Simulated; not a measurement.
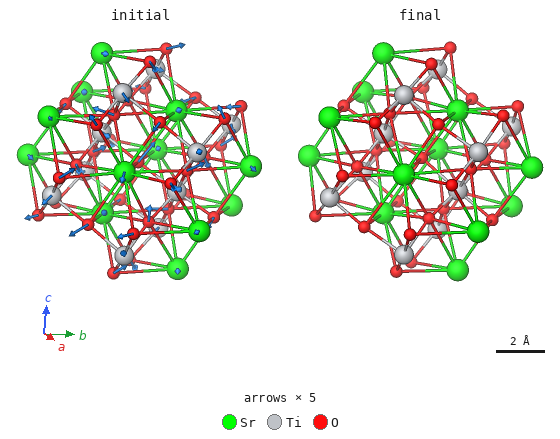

The structure of solid SrTiO₃ (set up in P1) before (left) and after (right) a relaxation, at one scale. The blue arrows give the displacements, 5 times their true length.

Style: ball-and-stick. Shown: the atoms within 5.0 Å of the atom that moves most (axes of the cell of the calculation, reduced to other axes), slightly off an axis. Lengths and directions refer to the drawn axes.

The calculation used DFT PBE, scalar-relativistic, plane waves, PAW. Settings: plane-wave cutoff 420 eV; k-point mesh 2 × 2 × 2; occupations gaussian; smearing width 0.02 eV; no spin polarisation; atoms relaxed in a fixed cell; force threshold 0.03 eV/Å; at most 25 steps.

Describe what moved and what it gained.

An O atom moves most: 0.23 Å along [−1 1 1]. Largest moves by element: O 0.23 Å, Ti 0.15 Å, Sr 0.12 Å. The cell doesn't change. Near-neighbour distances that change, for instance: O–Sr 2.712 → 2.941 Å, O–Sr 2.855 → 2.639 Å, O–Sr 2.716 → 2.919 Å, O–Sr 2.834 → 2.634 Å. Bond angles that change, for instance: Ti–O–Ti 178.5° → 168.0°, Ti–O–Ti 177.8° → 168.0°, Ti–O–Ti 177.3° → 168.0°. The space group, which depends on the tolerance, stays P1 (No. 1). The energy falls by 1.646 eV per cell of the calculation in 6 accepted moves (9 points after the start). Largest force component: 2.1 eV/Å at the start, 0.0043 eV/Å at the end. The line search rejected the trial step at point 6 of the run, counted from 0. 2 steps only repeated the SCF at the same geometry. The forces were under the threshold at step 4 (counted from 0), but the run went on from there. Cost: 3.9 min on 8 threads of Arm Neoverse V2 (shared host), peak memory 7.1 GiB.
